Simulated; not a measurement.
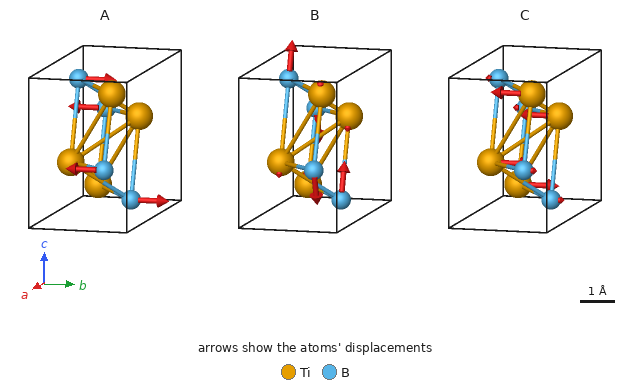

Modes of solid TiB, space group Pnma (No. 62), at the zone centre. Displacements are drawn as red arrows; their common scale and sign are arbitrary. A ball-and-stick model of the cell of the calculation, seen slightly off an axis.

The calculation used DFT PBE, scalar-relativistic, plane waves, PAW.

The frequencies depend somewhat on the k-mesh and the smearing.

Which are infrared-active and which Raman-active?

Answer. A is A_u, silent by symmetry (neither infrared- nor Raman-active) (449 cm⁻¹). B is B₃u, infrared-active by symmetry (456 cm⁻¹). C is B₁g, Raman-active by symmetry (298 cm⁻¹). The crystal has a centre of inversion, so no mode is both. In a metal the free carriers screen the infrared response.

Run time: the PBE phonon run behind this took 30 min of wall time on one thread of Intel Xeon at 2.5 GHz (Skylake/Cascade Lake), with a peak memory of 2 GiB. The host was shared with other jobs. The program was a development build.
